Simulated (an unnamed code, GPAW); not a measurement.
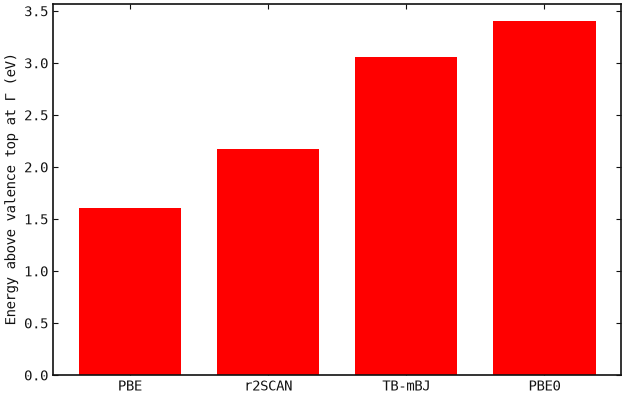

Lowest conduction level at Γ, counted from the valence-band top at Γ, by several methods on one cell of Zn$_{2}$SeS, space group P-4m2, 4 atoms in the cell; a = 3.909 Å, c = 5.522 Å (tetragonal axes). All runs are without spin-orbit coupling and carry no moments.

```csv
method,program,Γ (eV)
PBE,unnamed code,1.61
r2SCAN,unnamed code,2.17
TB-mBJ,GPAW,3.06
PBE0,unnamed code,3.40
```

What does HSE06 give? It was run as: HSE06, unnamed-code PAW, 6×6×4 k mesh, 420 eV cutoff, Fermi-Dirac smearing of 0.05 eV (unnamed code).

HSE06 screens off the long-range part of PBE0's exact exchange, so it lies between PBE and PBE0, here 0.64 eV under PBE0 at Γ. HSE06 gives 2.76 eV at Γ, which is +1.15 eV from PBE at Γ.

How do the methods rank at Γ?

From low to high: PBE 1.61, r2SCAN 2.17, HSE06 2.76, TB-mBJ 3.06, PBE0 3.40 eV.

Settings. PBE: unnamed-code PAW, 7×7×5 k mesh, 420 eV cutoff, Fermi-Dirac smearing of 0.05 eV (unnamed code). r2SCAN: unnamed-code PAW, 7×7×5 k mesh, 500 eV cutoff, Fermi-Dirac smearing of 0.05 eV (unnamed code). TB-mBJ: GPAW PAW data sets for LDA (gpaw-data 1.2.1), 6×6×4 k mesh, 600 eV cutoff, Fermi-Dirac smearing of 0.05 eV (GPAW 26.7.0). PBE0: unnamed-code PAW, 6×6×4 k mesh, 420 eV cutoff, Fermi-Dirac smearing of 0.05 eV (unnamed code).

These are five of the 7 methods that were run on this cell. The runs come from different programs and meshes, which adds differences of its own. Spin-orbit coupling is left out, which matters for Se. The cell comes from a database of computed structures, and whether it is the stable form of this composition wasn't checked. r2SCAN, HSE06, TB-mBJ and PBE0: the PAW data sets were made with another functional. LDA, GGA and most meta-GGA functionals understate gaps. TB-mBJ: this is a model potential built to give gaps, with no total energy.

Wall times with 4 atoms in the input: PBE single point in the unnamed code, 3.6 s on 2 threads; r2SCAN band structure in the unnamed code, 33 s on 2 threads; PBE0 band structure in the unnamed code, 1.8 min on one NVIDIA H100 GPU, with 2 threads; HSE06 band structure in the unnamed code, 1.8 min on one NVIDIA H100 GPU, with 2 threads. They ran on 2 threads of various AMD EPYC and Arm Neoverse processors, plus one NVIDIA H100 GPU for 2 of the runs. This isn't a like-for-like benchmark. The hosts were shared, and the unnamed code was a development build.
